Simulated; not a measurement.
## Molecular dynamics, with input and output: BN (part 1 of 2)

- system: BN (18 atoms in the cell)
- method: DFT PBE+D3(BJ), scalar-relativistic, plane waves, PAW, no spin polarisation

The structure derives from a Materials Project entry. Some settings of this run were made unusual or wrong on purpose.

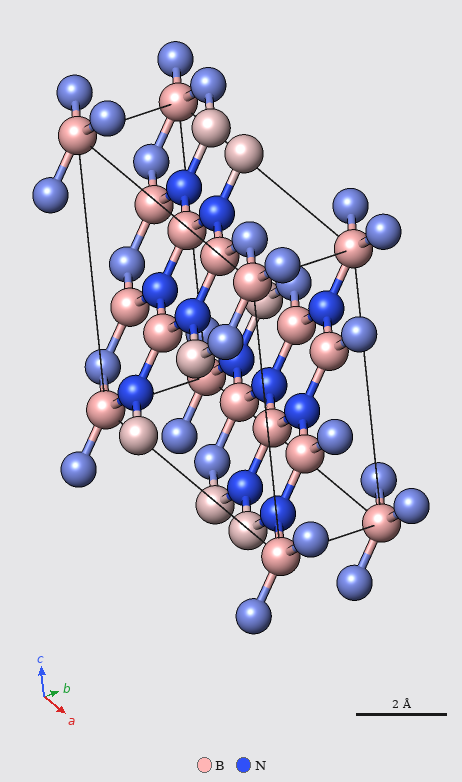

**Figure 1.** The input geometry (ball-and-stick view of the cell of the calculation, seen slightly off an axis; neighbours outside the cell are drawn fainter).

Input file
```yaml
crystal:
  lattice:
    - [1.2761801381, -3.5638688387, 4.4171488057]
    - [-1.2761801381, -3.5638688387, -4.4171488057]
    - [5.1047205525, 3.5638688387, -2.2085744028]
  atoms:
    - { symbol: B, position: [0.6666828833, 0.2221951944, 0.8888780778] }
    - { symbol: B, position: [0.33334955, 0.4444174167, 0.7777669667] }
    - { symbol: B, position: [1.62167e-05, 0.9999729722, 0.9999891889] }
    - { symbol: B, position: [0.33334955, 0.77775075, 0.1111003] }
    - { symbol: B, position: [1.62167e-05, 0.3333063056, 0.3333225222] }
    - { symbol: B, position: [0.6666828833, 0.8888618611, 0.5555447444] }
    - { symbol: B, position: [0.33334955, 0.1110840833, 0.4444336333] }
    - { symbol: B, position: [1.62167e-05, 0.6666396389, 0.6666558556] }
    - { symbol: B, position: [0.6666828833, 0.5555285278, 0.2222114111] }
    - { symbol: "N", position: [0.88888378, 0.8518603667, 0.7407441467] }
    - { symbol: "N", position: [0.5555504467, 0.0740825889, 0.6296330356] }
    - { symbol: "N", position: [0.2222171133, 0.6296381444, 0.8518552578] }
    - { symbol: "N", position: [0.5555504467, 0.4074159222, 0.9629663689] }
    - { symbol: "N", position: [0.2222171133, 0.9629714778, 0.1851885911] }
    - { symbol: "N", position: [0.88888378, 0.5185270333, 0.4074108133] }
    - { symbol: "N", position: [0.5555504467, 0.7407492556, 0.2962997022] }
    - { symbol: "N", position: [0.2222171133, 0.2963048111, 0.5185219244] }
    - { symbol: "N", position: [0.88888378, 0.1851937, 0.07407748] }
basis:
  ecutwfc: 420
kpoints:
  mp_grid: { grid: [2, 2, 2], shift: [0.5, 0.5, 0.5] }
hamiltonian:
  xc: pbe
  dispersion: d3bj
scf:
  occupations: { method: fermi_dirac, width: 0.1551 }
  lower_state_search: "off"
  convergence: { dr2_threshold: 1.0e-07 }
output:
  forces: true
  stress: true
md:
  timestep: 6.0
  n_steps: 30
  ensemble: npt_langevin
  temperature: 1800.0
  initial_velocities: maxwell_boltzmann
  seed: 62850
  friction: 0.005
  pressure: 10.0
```

Run as:
```bash
dft run input.yaml --threads 4 --pin off --max-ram 5120MiB --backend cpu --events-out ev --progress --plain --runs-dir out
```

Log
```
Warning: md: disabling space-group detection — thermal motion breaks the input geometry's symmetry, so no spatial operation reduces the k-mesh or symmetrises the density; time reversal is kept, so that k and −k are solved as one point where they differ and the mesh holds both, and exact exchange and, on two spinor components, a DFT+U term hold to it where the run has them: on two components no moment then forms, and a state that bears one, which a typed moment (crystal.atoms[].spin; refused beside efield: under a hybrid functional) reaches, can lie lower, under hf by electronvolts; crystal.symmetry.detect: false (a key that needs symmetry detection or time reversal refuses this as the deck is read) with time_reversal: false beside it drops time reversal too
Warning: md.ensemble: scf.convergence.dr2_threshold = 1e-7 eV (the SCF's general default) is looser than the 9e-8 eV advised for a trajectory that moves its cell on the stress, at its friction, temperature and timestep (5e-9 eV for each atom of the cell: 18). What an SCF threshold leaves in a stress goes as its square root, and in the free energy as the threshold itself, and one threshold admits the most on a small cell: of the crystals measured, under no hybrid functional and no lock of the moments, on runs that ended without the residual-converged pass, on stresses that held no estimate of that error, the worst erred by over 100 MPa in a component at 1e-7 eV an atom and by under 5 at 1e-10. Set scf.convergence.dr2_threshold to 9e-8 eV or tighter. The threshold is an SCF's pass mark: one that does not reach it within its budget of iterations ends unconverged, or closes short of it on a stop that the run arms, and scf.convergence.dr2_threshold's page says what that costs each kind of run
band count auto-derived: 55 (N_el = 72.0; filled up to band 36; 54 by the electrons, moments and atoms)
Engine: dft, x86_64-unknown-linux-gnu
Pseudopotentials: kind: paw
Pseudopotential: B, paw, valence charge 3, recommended cutoff 420 eV (normal), B.paw
Pseudopotential: N, paw, valence charge 5, recommended cutoff 420 eV (normal), N.paw
Functional definition: PBE
  parameter kappa = 0.804
  parameter beta = 0.06672455060314922
  exchange = pbe_x(kappa = kappa, mu = beta*pi^2/3)
  correlation = pbe_c(beta = beta)
Crystal: 18 atoms, lattice volume = 180.808 Å³
Basis set: ecut = 420 eV (smoothed over ±3.0 %; plane waves to 437.0 eV, density to 1747.9 eV), 3733 PW (Γ), exchange–correlation on 80×80×96 points (8 copies of the dense FFT grid, shifted against one another)
Bands: 55, of which v1, the nominal top of the filled ones, is band 36 counted from 1 (35 counted from 0)
Symmetry: 1 space group operations
k-points: 4 of 8 (time reversal used)
Non-local potential: B, projectors of the file, l = 0: 2, l = 1: 2, l = 2: 1
Non-local potential: N, projectors of the file, l = 0: 2, l = 1: 2, l = 2: 1
PAW form: soft (Blöchl's): semilocal exchange-correlation on the pseudo side does not see the compensation charge
PAW one-centre angular grid: B, 110 points (default); XC on 64 Gauss nodes
PAW one-centre angular grid: N, 110 points (default); XC on 64 Gauss nodes
Initial density: superposition of atomic densities (neutral atoms: chi_scale 0, normalization atom), corrected by the library's trained network
Initial wavefunctions: pseudopotential atomic-orbital guess
Functional: x = pbe(κ = 0.804, μ = 0.2195149727645171), c = pbe(β = 0.06672455060314922)
SCF iter   1: F=—  HF=-4883.746974 eV  |F-HF|=—  |Δ(HF+E_count)|=         —  Δρ=2.69e-3  dr2=6.17e-3  ethr=1.77e-3  ⟨swp⟩=6.8  Hψ=1025  notcnv=0  defer=8
preconditioner: auto → Resta (q_TF=auto, 2.340 Å⁻¹)  ε∞=3.3  [insulator: Δε(μ)=4.551 eV  Ē_g=15.385 eV  σ=0.155 eV  W_gap=1.00  n_scr=40 (ndim 8)  ℏωp=23.4 eV  f_vac=0.060  D(μ)=0.00/eV (n_scr^D=0)  ε∞_Penn≈3.3]
SCF iter   2: F=—  HF=-4883.751868 eV  |F-HF|=—  |Δ(HF+E_count)|=   4.89e-3  Δρ=1.09e-3  dr2=5.45e-4  ethr=8.56e-6  ⟨swp⟩=2.0  Hψ=364  notcnv=0  defer=8
SCF iter   3: F=—  HF=-4883.753332 eV  |F-HF|=—  |Δ(HF+E_count)|=   1.46e-3  Δρ=5.27e-4  dr2=1.35e-4  ethr=7.56e-7  ⟨swp⟩=2.8  Hψ=352  notcnv=0  defer=8
SCF iter   4: F=—  HF=-4883.753837 eV  |F-HF|=—  |Δ(HF+E_count)|=   5.05e-4  Δρ=3.48e-5  dr2=1.56e-6  ethr=1.87e-7  ⟨swp⟩=2.0  Hψ=329  notcnv=0  defer=8
SCF iter   5: F=—  HF=-4883.753870 eV  |F-HF|=—  |Δ(HF+E_count)|=   3.30e-5  Δρ=1.33e-5  dr2=2.77e-7  ethr=2.16e-9  ⟨swp⟩=2.0  Hψ=329  notcnv=0  defer=8
SCF iter   6: F=-4883.753870 eV  HF=-4883.753870 eV  |F-HF|=2.21e-8  |Δ(HF+E_count)|=   1.50e-7  Δρ=6.07e-6  dr2=5.63e-8  ethr=1.39e-10  ⟨swp⟩=5.0  Hψ=698  notcnv=0
SCF 1 converged in 6 iterations: F = -4883.753870 eV  dr2 = 5.63e-8
  greatest PAW one-centre occupation: 0.791 electrons in one spin orbital (limit 2), on the N atom at site 17 (counted from 0), in its partial waves of l = 0
md step     0: t =     0.00 fs  T =  1700.0 K  F+E_penalty+E_count = -4883.75387041 eV  E_kin = 3.955356 eV  conserved = -4869.31953621 eV  P_inst = -8.9783 GPa  V = 180.8082 Å³  selection 1  (6 SCF iters)
Crystal: 18 atoms, lattice volume = 180.854 Å³
Basis set: ecut = 420 eV (smoothed over ±3.0 %; plane waves to 437.0 eV, density to 1747.9 eV), 3737 PW (Γ), exchange–correlation on 80×80×96 points (8 copies of the dense FFT grid, shifted against one another)
Initial density: handed on by an earlier stage of this run
Initial wavefunctions: those handed on with the density
SCF iter   1: F=—  HF=-4880.528140 eV  |F-HF|=—  |Δ(HF+E_count)|=         —  Δρ=3.46e-2  dr2=2.27e0  ethr=3.10e-3  ⟨swp⟩=8.2  Hψ=1213  notcnv=0  defer=5
preconditioner: auto → Resta (q_TF=auto, 2.340 Å⁻¹)  ε∞=3.4  [insulator: Δε(μ)=4.320 eV  Ē_g=15.222 eV  σ=0.155 eV  W_gap=1.00  n_scr=40 (ndim 8)  ℏωp=23.4 eV  f_vac=0.057  D(μ)=0.00/eV (n_scr^D=0)  ε∞_Penn≈3.4]
SCF iter   2: F=—  HF=-4879.872732 eV  |F-HF|=—  |Δ(HF+E_count)|=   6.55e-1  Δρ=1.47e-2  dr2=3.17e-1  ethr=3.10e-3  ⟨swp⟩=3.2  Hψ=403  notcnv=0  defer=38
SCF iter   3: F=—  HF=-4879.780629 eV  |F-HF|=—  |Δ(HF+E_count)|=   9.21e-2  Δρ=3.91e-3  dr2=1.86e-2  ethr=4.41e-4  ⟨swp⟩=2.0  Hψ=307  notcnv=0  defer=38
SCF iter   4: F=—  HF=-4879.778257 eV  |F-HF|=—  |Δ(HF+E_count)|=   2.37e-3  Δρ=1.18e-3  dr2=2.04e-3  ethr=2.58e-5  ⟨swp⟩=2.0  Hψ=321  notcnv=0  defer=38
SCF iter   5: F=—  HF=-4879.778540 eV  |F-HF|=—  |Δ(HF+E_count)|=   2.83e-4  Δρ=3.59e-4  dr2=2.49e-4  ethr=2.84e-6  ⟨swp⟩=2.2  Hψ=303  notcnv=0  defer=38
SCF iter   6: F=—  HF=-4879.778611 eV  |F-HF|=—  |Δ(HF+E_count)|=   7.10e-5  Δρ=1.57e-4  dr2=5.03e-5  ethr=3.46e-7  ⟨swp⟩=2.0  Hψ=304  notcnv=0  defer=38
SCF iter   7: F=—  HF=-4879.778664 eV  |F-HF|=—  |Δ(HF+E_count)|=   5.31e-5  Δρ=3.60e-5  dr2=2.12e-6  ethr=6.99e-8  ⟨swp⟩=2.0  Hψ=324  notcnv=0  defer=38
SCF iter   8: F=—  HF=-4879.778667 eV  |F-HF|=—  |Δ(HF+E_count)|=   3.13e-6  Δρ=1.70e-5  dr2=4.89e-7  ethr=2.95e-9  ⟨swp⟩=2.0  Hψ=326  notcnv=0  defer=38
SCF iter   9: F=-4879.778667 eV  HF=-4879.778667 eV  |F-HF|=2.67e-8  |Δ(HF+E_count)|=   2.58e-9  Δρ=4.49e-6  dr2=3.32e-8  ethr=1.39e-10  ⟨swp⟩=3.0  Hψ=830  notcnv=0
SCF 2 converged in 9 iterations: F = -4879.778667 eV  dr2 = 3.32e-8
  greatest PAW one-centre occupation: 0.806 electrons in one spin orbital (limit 2), on the N atom at site 9 (counted from 0), in its partial waves of l = 0
md step     1: t =     6.00 fs  T =   697.7 K  F+E_penalty+E_count = -4879.77866721 eV  E_kin = 1.623209 eV  conserved = -4867.37641521 eV  P_inst = -4.9920 GPa  V = 180.8545 Å³  selection 1  (9 SCF iters, 7 dispersion substeps)
[... from here on the SCF iterations and repeated set-up lines of each step are left out, up to the last step ...]
SCF 3 converged in 9 iterations: F = -4880.905426 eV  dr2 = 9.44e-8
md step     2: t =    12.00 fs  T =   989.8 K  F+E_penalty+E_count = -4880.90542589 eV  E_kin = 2.302914 eV  conserved = -4867.92537465 eV  P_inst = -8.9169 GPa  V = 180.9497 Å³  selection 1  (9 SCF iters, 7 dispersion substeps)
SCF 4 converged in 9 iterations: F = -4879.721027 eV  dr2 = 2.77e-8
md step     3: t =    18.00 fs  T =   675.8 K  F+E_penalty+E_count = -4879.72102665 eV  E_kin = 1.572368 eV  conserved = -4867.43413097 eV  P_inst = -8.5186 GPa  V = 181.0210 Å³  selection 1  (9 SCF iters, 7 dispersion substeps)
SCF 5 converged in 10 iterations: F = -4880.930617 eV  dr2 = 6.37e-9
md step     4: t =    24.00 fs  T =   985.9 K  F+E_penalty+E_count = -4880.93061725 eV  E_kin = 2.293949 eV  conserved = -4867.89229405 eV  P_inst = -11.2996 GPa  V = 181.0261 Å³  selection 1  (10 SCF iters, 7 dispersion substeps)
SCF 6 converged in 9 iterations: F = -4879.867237 eV  dr2 = 3.08e-8
md step     5: t =    30.00 fs  T =   879.4 K  F+E_penalty+E_count = -4879.86723651 eV  E_kin = 2.046111 eV  conserved = -4867.27773378 eV  P_inst = -10.0175 GPa  V = 180.8603 Å³  selection 1  (9 SCF iters, 7 dispersion substeps)
SCF 7 converged in 9 iterations: F = -4880.435396 eV  dr2 = 9.62e-8
md step     6: t =    36.00 fs  T =  1162.2 K  F+E_penalty+E_count = -4880.43539570 eV  E_kin = 2.704157 eV  conserved = -4867.35215179 eV  P_inst = -9.7447 GPa  V = 180.6230 Å³  selection 1  (9 SCF iters, 7 dispersion substeps)
SCF 8 converged in 9 iterations: F = -4879.050270 eV  dr2 = 2.97e-8
md step     7: t =    42.00 fs  T =   821.7 K  F+E_penalty+E_count = -4879.05027038 eV  E_kin = 1.911746 eV  conserved = -4866.93306818 eV  P_inst = -7.0802 GPa  V = 180.3723 Å³  selection 1  (9 SCF iters, 7 dispersion substeps)
SCF 9 converged in 9 iterations: F = -4880.889414 eV  dr2 = 8.76e-8
md step     8: t =    48.00 fs  T =  1296.2 K  F+E_penalty+E_count = -4880.88941386 eV  E_kin = 3.015771 eV  conserved = -4867.47986287 eV  P_inst = -6.5495 GPa  V = 180.0567 Å³  selection 1  (9 SCF iters, 7 dispersion substeps)
SCF 10 converged in 9 iterations: F = -4880.335818 eV  dr2 = 5.18e-8
md step     9: t =    54.00 fs  T =  1037.1 K  F+E_penalty+E_count = -4880.33581820 eV  E_kin = 2.412922 eV  conserved = -4867.22874910 eV  P_inst = -6.0072 GPa  V = 179.7081 Å³  selection 1  (9 SCF iters, 7 dispersion substeps)
SCF 11 converged in 9 iterations: F = -4880.910022 eV  dr2 = 5.75e-8
md step    10: t =    60.00 fs  T =  1054.4 K  F+E_penalty+E_count = -4880.91002219 eV  E_kin = 2.453148 eV  conserved = -4867.52330567 eV  P_inst = -6.9421 GPa  V = 179.2746 Å³  selection 1  (9 SCF iters, 7 dispersion substeps)
SCF 12 converged in 9 iterations: F = -4881.152473 eV  dr2 = 5.79e-8
md step    11: t =    66.00 fs  T =  1248.8 K  F+E_penalty+E_count = -4881.15247338 eV  E_kin = 2.905541 eV  conserved = -4867.42245644 eV  P_inst = -7.1108 GPa  V = 178.7777 Å³  selection 1  (9 SCF iters, 7 dispersion substeps)
SCF 13 converged in 9 iterations: F = -4880.059178 eV  dr2 = 5.61e-8
md step    12: t =    72.00 fs  T =   965.7 K  F+E_penalty+E_count = -4880.05917845 eV  E_kin = 2.246897 eV  conserved = -4866.91809077 eV  P_inst = -6.4008 GPa  V = 178.2738 Å³  selection 1  (9 SCF iters, 7 dispersion substeps)
SCF 14 converged in 9 iterations: F = -4879.961668 eV  dr2 = 4.80e-8
md step    13: t =    78.00 fs  T =   759.7 K  F+E_penalty+E_count = -4879.96166783 eV  E_kin = 1.767497 eV  conserved = -4866.92181767 eV  P_inst = -6.3381 GPa  V = 177.7274 Å³  selection 1  (9 SCF iters, 7 dispersion substeps)
SCF 15 converged in 9 iterations: F = -4880.549461 eV  dr2 = 5.13e-8
md step    14: t =    84.00 fs  T =  1010.8 K  F+E_penalty+E_count = -4880.54946121 eV  E_kin = 2.351695 eV  conserved = -4867.31767647 eV  P_inst = -5.1636 GPa  V = 177.1709 Å³  selection 1  (9 SCF iters, 7 dispersion substeps)
SCF 16 converged in 9 iterations: F = -4880.272595 eV  dr2 = 4.43e-8
md step    15: t =    90.00 fs  T =  1031.5 K  F+E_penalty+E_count = -4880.27259493 eV  E_kin = 2.399884 eV  conserved = -4866.83231775 eV  P_inst = -3.7740 GPa  V = 176.6353 Å³  selection 1  (9 SCF iters, 7 dispersion substeps)
SCF 17 converged in 9 iterations: F = -4880.795180 eV  dr2 = 6.78e-8
md step    16: t =    96.00 fs  T =  1114.1 K  F+E_penalty+E_count = -4880.79518042 eV  E_kin = 2.592132 eV  conserved = -4866.98634425 eV  P_inst = -3.5756 GPa  V = 176.0357 Å³  selection 1  (9 SCF iters, 7 dispersion substeps)
SCF 18 converged in 9 iterations: F = -4880.048792 eV  dr2 = 4.16e-8
md step    17: t =   102.00 fs  T =  1090.5 K  F+E_penalty+E_count = -4880.04879230 eV  E_kin = 2.537284 eV  conserved = -4866.71880159 eV  P_inst = -1.5902 GPa  V = 175.3679 Å³  selection 1  (9 SCF iters, 7 dispersion substeps)
SCF 19 converged in 9 iterations: F = -4880.221441 eV  dr2 = 6.14e-8
```

The PBE+D3(BJ) dynamics run behind this (18 atoms in its input) needed 35 s (wall time) on 4 threads (processor not recorded). The program was a development build.
